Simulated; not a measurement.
## Geometry relaxation of Mg2NF (part 3 of 3)

Mg2NF (I4₁/amd, 8 atoms in the cell); DFT with r2SCAN, PAW plane waves, no spin polarisation; cutoff 500 eV, 6×6×6 k-mesh, Methfessel–Paxton smearing of 0.027 eV. The structure derives from an entry of the Crystallography Open Database.

Geometry of the input (Å; fractional positions):
```
0.0000  4.1868  0.0000
4.1868  0.0000  0.0000
2.0934  2.0934  -5.0219
N  0.5000  0.5000  0.0000
N  0.2500  0.7500  0.5000
Mg 0.1595  0.1595  0.6810
Mg 0.9095  0.4095  0.1810
Mg 0.5905  0.0905  0.8190
Mg 0.8405  0.8405  0.3190
F  0.0000  0.0000  0.0000
F  0.7500  0.2500  0.5000
```

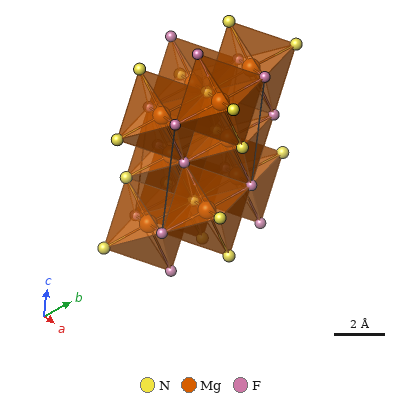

*The geometry at step 6 of the log (polyhedral view of the cell of the calculation, seen slightly off an axis; polyhedra are completed across the faces of the cell).*

### What the program printed, continued
```
relax step  11: F+E_penalty+E_count = -10104.45895473 eV  Δ(F+E_penalty+E_count) = +9.613e-3 eV  max|allowed force component| = 5.450e-4 eV/Å  Δτ_max = 0.0000 Å  P = +20.035 GPa  Ω = 75.470 Å³  stress off target by 4.75e-2 GPa  SCF on the basis re-selected at this cell (its energy is not comparable with the rows above)  (7 SCF iters)
basis re-selected at this cell: Δ(F+E_penalty+E_count) = +9.613e-3 eV, ΔP = +0.037 GPa vs the last step (what re-selecting the basis moved, of the pressure what is left beyond the Pulay correction that the steps carried, after the strain that the cell walked since its last selection, with what the two solves' SCF thresholds leave and, on support functions, any second-order correction that the steps lacked; it is no measure of the basis error at this ecutwfc). The dense FFT grid was sized anew with the basis: this SCF ran on 30×30×40 points, the steps before it on 32×32×45, so part of this shift can come from that change (see relax.cell in the input reference). This SCF's stress stands 4.75e-2 GPa from its target on what of the cell is left free (relax.cell.stress_tol is 5.00e-2 GPa) and its largest allowed force component is 5.45e-4 eV/Å (relax.f_tol is 1.00e-2 eV/Å): within both
SCF converged after 7 iterations
Stability not checked: this state was not tested for a lower state beside it, because cold or Methfessel-Paxton smearing, or corrected tetrahedra, fill the levels in a way that the test cannot read (fill_not_monotonic; see scf.lower_state_search)
Free energy (F): -10104.458955 eV
Harris-Foulkes:  -10104.458955 eV  (|F-HF|=0.00e0)
Internal energy: -10104.458955 eV  (E = F + TS)
E sigma→0 (E₀):  -10104.458955 eV
Fermi energy:    11.317163 eV
Step filling:    the computed levels leave a gap of 3.5200 eV = 130.4 smearing widths at the electron count; against every level under it full and every level over it empty, smearing changes F+E_penalty+E_count by +0.00e0 meV and its σ→0 estimate by +0.00e0 meV
--- Per-component energies (eV) ---
  E_band       = -1267.384524
  E_kinetic    = 1005.898837
  E_local      = -6695.688185  (includes V_loc(G=0)·N_el)
  E_nonlocal   = 617.389188
  E_hartree    = 2343.445896
  E_xc         = -398.969777
  E_vxc        = -576.549133  (∫ρ·V_xc dr)
  E_paw        = -1845.276313  (= ΣΔE_a)
  E_vpaw       = -342.942222  (= ΣTr[D̂ρ^β])
  E_aug_tail   = 0.002127  (compensation charges beyond the density's cutoff)
  E_vtau       = 37.613049  (kinetic-family band-sum trace: ∫τ·v_τ [+ j·A + Jᵃ·Aᵃ] dr)
  E_ewald      = -5131.033982
  E_core_change = -0.226745  (= ΣΔE_core)
  E_smearing   = -0.000000  (= −TS)
  E_closure    = 0.000000  (closes the sum)
  Σ components = -10104.458955   (vs F -10104.458955, Δ=0.00e0)
--- Forces (eV/Å), atoms counted from 1 ---
  atom   1  N      0.00000000     0.00000000     0.00000000
  atom   2  N      0.00000000     0.00000000    -0.00000000
  atom   3  Mg     0.00000000     0.00000000     0.00054500
  atom   4  Mg     0.00000000    -0.00000000     0.00054500
  atom   5  Mg     0.00000000     0.00000000    -0.00054500
  atom   6  Mg     0.00000000    -0.00000000    -0.00054500
  atom   7  F      0.00000000     0.00000000    -0.00000000
  atom   8  F      0.00000000     0.00000000     0.00000000
  max |Σ_I F_I| component: 6.94e-18 eV/Å
--- Stress (GPa, compression-positive) ---
       20.047500       0.000000       0.000000
        0.000000      20.047500       0.000000
        0.000000       0.000000      20.011321
  P = ⅓ Tr σ = 20.0354 GPa (200.354 kbar)
--- Band table (eV; the first three rows and the last of 30) ---
  k-point 0: bands = ["-66.8434", "-66.8318", "-66.8295", "-66.8258", "-32.0620", "-32.0620", "-32.0520", "-32.0520", "-32.0037", "-31.9648", "-31.9555", "-31.9264", "-31.8725", "-31.8725", "-31.8173", "-31.8173", "-17.5656", "-17.3126", "-4.3344", "-2.9503", "1.4189", "1.7552", "1.7552", "1.9120", "1.9120", "2.8666", "6.7736", "7.9759", "7.9759", "8.6266", "8.6266", "9.5107", "13.0770", "17.8643", "18.3606", "18.5936", "19.9943", "20.0205", "20.0205", "20.4362"]
  k-point 1: bands = ["-66.8428", "-66.8333", "-66.8285", "-66.8259", "-32.0633", "-32.0633", "-32.0510", "-32.0510", "-32.0002", "-31.9661", "-31.9545", "-31.9298", "-31.8719", "-31.8719", "-31.8176", "-31.8176", "-17.5484", "-17.3293", "-4.2687", "-3.0813", "1.5598", "1.6211", "1.6211", "2.0487", "2.0487", "2.8209", "6.9086", "7.9039", "7.9039", "8.7751", "8.7751", "9.1202", "13.6054", "17.2595", "18.5567", "18.8318", "18.8318", "19.0339", "19.5702", "21.3992"]
  k-point 2: bands = ["-66.8411", "-66.8359", "-66.8274", "-66.8261", "-32.0653", "-32.0653", "-32.0495", "-32.0495", "-31.9910", "-31.9706", "-31.9514", "-31.9379", "-31.8707", "-31.8707", "-31.8184", "-31.8184", "-17.5017", "-17.3752", "-4.0739", "-3.4004", "1.4845", "1.4845", "1.9124", "2.1906", "2.1906", "2.6508", "7.2688", "7.8016", "7.8016", "8.4108", "9.0432", "9.0432", "14.6530", "16.4275", "17.7215", "17.7215", "18.9699", "19.1421", "19.2027", "21.4083"]
  k-point 29: bands = ["-66.8325", "-66.8325", "-66.8325", "-66.8325", "-32.1026", "-32.1026", "-32.0247", "-32.0247", "-31.9810", "-31.9810", "-31.9637", "-31.9637", "-31.8635", "-31.8635", "-31.8135", "-31.8135", "-17.3264", "-17.3264", "-3.4356", "-3.4356", "1.1761", "1.1761", "1.4398", "1.4398", "2.5553", "2.5553", "6.9171", "6.9171", "7.9771", "7.9771", "8.9412", "8.9412", "15.6013", "15.6013", "17.9021", "17.9021", "19.9039", "19.9039", "22.2232", "22.2232"]
--- Relaxed structure (10 steps of the walk, 10 accepted, 1 SCFs on fresh bases) ---
  F+E_penalty+E_count = -10104.45895473 eV   max|allowed force component| = 5.450e-4 eV/Å   (the final SCF, on the basis selected at the relaxed cell)
  cell:  # Å, volume = 75.4701 Å³
    - [0.0, 4.061440058140467, 0.0]
    - [4.061440058140467, 0.0, 0.0]
    - [2.0307200290702334, 2.0307200290702334, -4.5752511061132966]
  atoms:
    - { symbol: N, position: [0.49999999999999994, 0.49999999999999994, -6.90857905899635e-19] }
    - { symbol: N, position: [0.25, 0.75, 0.49999999999999983] }
    - { symbol: Mg, position: [0.27795240998037923, 0.27795240998037923, 0.4440951800392414] }
    - { symbol: Mg, position: [1.0279524099803792, 0.5279524099803792, -0.05590481996075848] }
    - { symbol: Mg, position: [0.47204759001962104, -0.0279524099803789, 1.0559048199607577] }
    - { symbol: Mg, position: [0.7220475900196207, 0.7220475900196207, 0.5559048199607584] }
    - { symbol: F, position: [3.454289529498173e-19, 3.454289529498184e-19, -6.908579058996349e-19] }
    - { symbol: F, position: [0.75, 0.25, 0.49999999999999983] }
--- Löwdin populations: 8 sites ---
  site symbol       q [e]
     0      N      6.9835
     1      N      6.9835
     2     Mg      8.4801
     3     Mg      8.4801
     4     Mg      8.4801
     5     Mg      8.4801
     6      F      7.7728
     7      F      7.7728
  spilling = 0.008857 (of n_electrons = 64.000000)
--- Bader charges: 8 sites ---
  site symbol  charge [e]  shift [e]
     0      N     -2.4296     0.0078
     1      N     -2.4296     0.0078
     2     Mg      1.7116     0.0055
     3     Mg      1.7116     0.0055
     4     Mg      1.7116     0.0055
     5     Mg      1.7116     0.0055
     6      F     -0.9936     0.0031
     7      F     -0.9936     0.0031
  estimated error of the sums over rays = 3.6e-4 e
```

### Trajectory as extended XYZ (Å, eV, eV/Å), 11 frames, from step=1 to step=11
```
8
Lattice="0.0000 4.1868 0.0000 4.1868 0.0000 0.0000 2.0934 2.0934 -5.0219" Properties=species:S:1:pos:R:3:forces:R:3 step=1 energy=-10088.66996 pressure_GPa=32.01
N     2.0934    2.0934    0.0000    0.0000   0.0000   0.0000
N     4.1868    2.0934   -2.5110    0.0000   0.0000   0.0000
Mg    2.0934    2.0934   -3.4199    0.0000   0.0000  10.9942
Mg    2.0934    4.1868   -0.9090    0.0000   0.0000  10.9942
Mg    2.0934    4.1868   -4.1130    0.0000   0.0000 -10.9942
Mg    4.1868    4.1868   -1.6020    0.0000   0.0000 -10.9942
F     0.0000    0.0000    0.0000    0.0000   0.0000   0.0000
F     2.0934    4.1868   -2.5110    0.0000   0.0000   0.0000
8
Lattice="0.0000 4.1219 0.0000 4.1219 0.0000 0.0000 2.0610 2.0610 -4.7768" Properties=species:S:1:pos:R:3:forces:R:3 step=2 energy=-10092.55535 pressure_GPa=30.28
N     2.0610    2.0610    0.0000    0.0000   0.0000   0.0000
N     4.1219    2.0610   -2.3884    0.0000   0.0000   0.0000
Mg    2.0610    2.0610   -3.1031    0.0000   0.0000   8.7339
Mg    2.0610    4.1219   -0.7147    0.0000   0.0000   8.7339
Mg    2.0610    4.1219   -4.0620    0.0000   0.0000  -8.7339
Mg    4.1219    4.1219   -1.6737    0.0000   0.0000  -8.7339
F     0.0000    0.0000    0.0000    0.0000   0.0000   0.0000
F     2.0610    4.1219   -2.3884    0.0000   0.0000   0.0000
8
Lattice="0.0000 4.0719 0.0000 4.0719 0.0000 0.0000 2.0360 2.0360 -4.8108" Properties=species:S:1:pos:R:3:forces:R:3 step=3 energy=-10097.41787 pressure_GPa=18.38
N     2.0360    2.0360    0.0000    0.0000   0.0000   0.0000
N     4.0719    2.0360   -2.4054    0.0000   0.0000   0.0000
Mg    2.0360    2.0360   -2.9387    0.0000   0.0000   4.7589
Mg    2.0360    4.0719   -0.5333    0.0000   0.0000   4.7589
Mg    2.0360    4.0719   -4.2776    0.0000   0.0000  -4.7589
Mg    4.0719    4.0719   -1.8721    0.0000   0.0000  -4.7589
F     0.0000    0.0000    0.0000    0.0000   0.0000   0.0000
F     2.0360    4.0719   -2.4054    0.0000   0.0000   0.0000
8
Lattice="0.0000 4.0170 0.0000 4.0170 0.0000 0.0000 2.0085 2.0085 -4.6330" Properties=species:S:1:pos:R:3:forces:R:3 step=4 energy=-10099.68873 pressure_GPa=23.84
N     2.0085    2.0085    0.0000    0.0000   0.0000   0.0000
N     4.0170    2.0085   -2.3165    0.0000   0.0000   0.0000
Mg    2.0085    2.0085   -2.6505    0.0000   0.0000   3.4721
Mg    2.0085    4.0170   -0.3340    0.0000   0.0000   3.4721
Mg    2.0085    4.0170   -4.2989    0.0000   0.0000  -3.4721
Mg    4.0170    4.0170   -1.9825    0.0000   0.0000  -3.4721
F     0.0000    0.0000    0.0000    0.0000   0.0000   0.0000
F     2.0085    4.0170   -2.3165    0.0000   0.0000   0.0000
8
Lattice="0.0000 4.0723 0.0000 4.0723 0.0000 0.0000 2.0362 2.0362 -4.4862" Properties=species:S:1:pos:R:3:forces:R:3 step=5 energy=-10101.95117 pressure_GPa=18.99
N     2.0362    2.0362    0.0000    0.0000   0.0000   0.0000
N     4.0723    2.0362   -2.2431    0.0000   0.0000   0.0000
Mg    2.0362    2.0362   -2.3925    0.0000   0.0000   2.7192
Mg    2.0362    4.0723   -0.1494    0.0000   0.0000   2.7192
Mg    2.0362    4.0723   -4.3368    0.0000   0.0000  -2.7192
Mg    4.0723    4.0723   -2.0937    0.0000   0.0000  -2.7192
F     0.0000    0.0000    0.0000    0.0000   0.0000   0.0000
F     2.0362    4.0723   -2.2431    0.0000   0.0000   0.0000
8
Lattice="0.0000 4.1177 0.0000 4.1177 0.0000 0.0000 2.0588 2.0588 -4.3164" Properties=species:S:1:pos:R:3:forces:R:3 step=6 energy=-10103.55185 pressure_GPa=19.42
N     2.0588    2.0588    0.0000    0.0000   0.0000   0.0000
N     4.1177    2.0588   -2.1582    0.0000   0.0000   0.0000
Mg    2.0588    2.0588   -2.1300    0.0000   0.0000   1.6318
Mg    2.0588    4.1177    0.0282    0.0000   0.0000   1.6318
Mg    2.0588    4.1177   -4.3445    0.0000   0.0000  -1.6318
Mg    4.1177    4.1177   -2.1863    0.0000   0.0000  -1.6318
F     0.0000    0.0000    0.0000    0.0000   0.0000   0.0000
F     2.0588    4.1177   -2.1582    0.0000   0.0000   0.0000
8
Lattice="0.0000 4.0993 0.0000 4.0993 0.0000 0.0000 2.0496 2.0496 -4.3805" Properties=species:S:1:pos:R:3:forces:R:3 step=7 energy=-10104.16817 pressure_GPa=22.40
N     2.0496    2.0496    0.0000    0.0000   0.0000   0.0000
N     4.0993    2.0496   -2.1902    0.0000   0.0000   0.0000
Mg    2.0496    2.0496   -1.9982    0.0000   0.0000   0.0060
Mg    2.0496    4.0993    0.1921    0.0000   0.0000   0.0060
Mg    2.0496    4.0993   -4.5725    0.0000   0.0000  -0.0060
Mg    4.0993    4.0993   -2.3823    0.0000   0.0000  -0.0060
F     0.0000    0.0000    0.0000    0.0000   0.0000   0.0000
F     2.0496    4.0993   -2.1902    0.0000   0.0000   0.0000
8
Lattice="0.0000 4.0764 0.0000 4.0764 0.0000 0.0000 2.0382 2.0382 -4.5016" Properties=species:S:1:pos:R:3:forces:R:3 step=8 energy=-10104.37650 pressure_GPa=20.77
N     2.0382    2.0382    0.0000    0.0000   0.0000   0.0000
N     4.0764    2.0382   -2.2508    0.0000   0.0000   0.0000
Mg    2.0382    2.0382   -2.0175    0.0000   0.0000  -0.0199
Mg    2.0382    4.0764    0.2333    0.0000   0.0000  -0.0199
Mg    2.0382    4.0764   -4.7349    0.0000   0.0000   0.0199
Mg    4.0764    4.0764   -2.4841    0.0000   0.0000   0.0199
F     0.0000    0.0000    0.0000    0.0000   0.0000   0.0000
F     2.0382    4.0764   -2.2508    0.0000   0.0000   0.0000
8
Lattice="0.0000 4.0633 0.0000 4.0633 0.0000 0.0000 2.0317 2.0317 -4.5646" Properties=species:S:1:pos:R:3:forces:R:3 step=9 energy=-10104.45520 pressure_GPa=20.12
N     2.0317    2.0317    0.0000    0.0000   0.0000   0.0000
N     4.0633    2.0317   -2.2823    0.0000   0.0000   0.0000
Mg    2.0317    2.0317   -2.0302    0.0000   0.0000   0.0043
Mg    2.0317    4.0633    0.2520    0.0000   0.0000   0.0043
Mg    2.0317    4.0633   -4.8166    0.0000   0.0000  -0.0043
Mg    4.0633    4.0633   -2.5343    0.0000   0.0000  -0.0043
F     0.0000    0.0000    0.0000    0.0000   0.0000   0.0000
F     2.0317    4.0633   -2.2823    0.0000   0.0000   0.0000
8
Lattice="0.0000 4.0614 0.0000 4.0614 0.0000 0.0000 2.0307 2.0307 -4.5753" Properties=species:S:1:pos:R:3:forces:R:3 step=10 energy=-10104.46857 pressure_GPa=20.00
N     2.0307    2.0307    0.0000    0.0000   0.0000   0.0000
N     4.0614    2.0307   -2.2876    0.0000   0.0000   0.0000
Mg    2.0307    2.0307   -2.0318    0.0000   0.0000   0.0007
Mg    2.0307    4.0614    0.2558    0.0000   0.0000   0.0007
Mg    2.0307    4.0614   -4.8310    0.0000   0.0000  -0.0007
Mg    4.0614    4.0614   -2.5434    0.0000   0.0000  -0.0007
F     0.0000    0.0000    0.0000    0.0000   0.0000   0.0000
F     2.0307    4.0614   -2.2876    0.0000   0.0000   0.0000
8
Lattice="0.0000 4.0614 0.0000 4.0614 0.0000 0.0000 2.0307 2.0307 -4.5753" Properties=species:S:1:pos:R:3:forces:R:3 step=11 energy=-10104.45896 pressure_GPa=20.04
N     2.0307    2.0307    0.0000    0.0000   0.0000   0.0000
N     4.0614    2.0307   -2.2876    0.0000   0.0000   0.0000
Mg    2.0307    2.0307   -2.0318    0.0000   0.0000   0.0005
Mg    2.0307    4.0614    0.2558    0.0000   0.0000   0.0005
Mg    2.0307    4.0614   -4.8310    0.0000   0.0000  -0.0005
Mg    4.0614    4.0614   -2.5434    0.0000   0.0000  -0.0005
F     0.0000    0.0000    0.0000    0.0000   0.0000   0.0000
F     2.0307    4.0614   -2.2876    0.0000   0.0000   0.0000
```

### Summary

```tsv
quantity	value
outcome	converged
space group (tolerance 0.01 Å)	I4₁/amd (141)
electrons treated	64
free energy	−10104.4590 eV
Fermi energy	11.317 eV
gap on the k-point mesh	3.52 eV
pressure	20.04 GPa
final volume	75.47 Å³
largest force (length of the vector) at the end	0.001 eV/Å
final cell	a = 4.061 Å, b = 4.061 Å, c = 5.402 Å, α = 67.92°, β = 67.92°, γ = 90.00°
hardware	2 threads of Arm Neoverse N1, 16 GiB of memory available, shared host
wall time	3.3 min (CPU time 6.5 min)
peak memory	0.71 GiB
```

The cell was relaxed to the target pressure of the input; what is minimised is then the enthalpy E + pV.
